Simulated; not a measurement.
System: Nb₂O₅, space group C2/c (No. 15).

Input of the run:
```
crystal:
  lattice:
    - [6.3933817, -2.4433005836, 0.0434183261]
    - [6.3933817, 2.4433005836, 0.0434183261]
    - [-1.4135327704, 0.0, 5.3687401494]
  atoms:
    - { symbol: Nb, position: [0.3820546938, 0.8992150427, 0.7545699562] }
    - { symbol: Nb, position: [0.1007849573, 0.6179453062, 0.7454300438] }
    - { symbol: Nb, position: [0.6179453062, 0.1007849573, 0.2454300438] }
    - { symbol: Nb, position: [0.8992150427, 0.3820546938, 0.2545699562] }
    - { symbol: O, position: [0.4412850874, 0.3373032351, 0.5233882334] }
    - { symbol: O, position: [0.6626967649, 0.5587149126, 0.9766117666] }
    - { symbol: O, position: [0.5587149126, 0.6626967649, 0.4766117666] }
    - { symbol: O, position: [0.3373032351, 0.4412850874, 0.0233882334] }
    - { symbol: O, position: [0.7240103666, 0.8647344111, 0.8720040135] }
    - { symbol: O, position: [0.1352655889, 0.2759896334, 0.6279959865] }
    - { symbol: O, position: [0.2759896334, 0.1352655889, 0.1279959865] }
    - { symbol: O, position: [0.8647344111, 0.7240103666, 0.3720040135] }
    - { symbol: O, position: [0.1057844031, 0.8942155969, 0.75] }
    - { symbol: O, position: [0.8942155969, 0.1057844031, 0.25] }
basis:
  ecutwfc: 420
kpoints:
  mp_grid: { grid: [6, 6, 4] }
hamiltonian:
  xc: pbesol
scf:
  occupations: { method: fixed }
output:
  eigenvalues: true
phonons:
  method: dfpt
  dielectric: true
  rigid_motions: translations
```

Command:
```bash
dft run input.yaml --threads 4 --pin off --max-ram 12288MiB --backend cpu --events-out ev --progress --plain --runs-dir out
```

Computed with an electronic-structure code: harmonic phonon frequencies at the zone centre with atoms at rest in the given cell, without the long-range term of polar modes, the three translations left out, imaginary frequencies are negative; plane waves with PAW datasets, Γ-centred k mesh. Level: PBEsol, no spin polarisation.

- wave cutoff: 420 eV
- k mesh: 6×6×4
- occupations: fixed
- pressure: 0 GPa
- phonon method: linear response

Predict the zone-centre optical phonon frequencies (the three acoustic modes are left out).

No frequency is imaginary, so the structure is stable to these displacements (zone-boundary modes weren't tested here). The highest mode lies at 921.8 cm⁻¹ (without the field of polar modes).

```
frequency (cm⁻¹)
           104.3
           109.6
           135.1
           165.4
           188.4
           193.9
           198.4
           216.0
           233.7
           235.0
           239.4
           247.0
           249.7
           274.5
           274.8
           288.1
           310.2
           313.0
           317.7
           352.6
           368.5
           379.6
           409.8
           410.5
           420.7
           429.2
           433.7
           449.9
           459.5
           464.8
           484.7
           539.0
           581.2
           606.6
           727.6
           727.8
           788.9
           885.2
           921.8
```

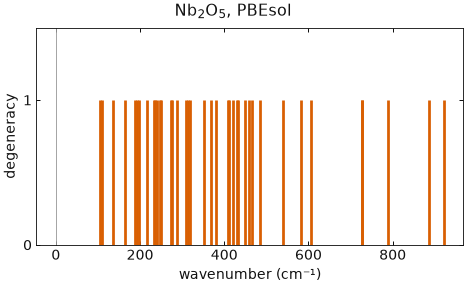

Run time: the PBEsol phonon run behind this took 12 min (wall time) on 4 threads of Arm Neoverse V1, with a peak memory of 3.9 GiB. The host was shared, so the time is rough. The program was a development build.
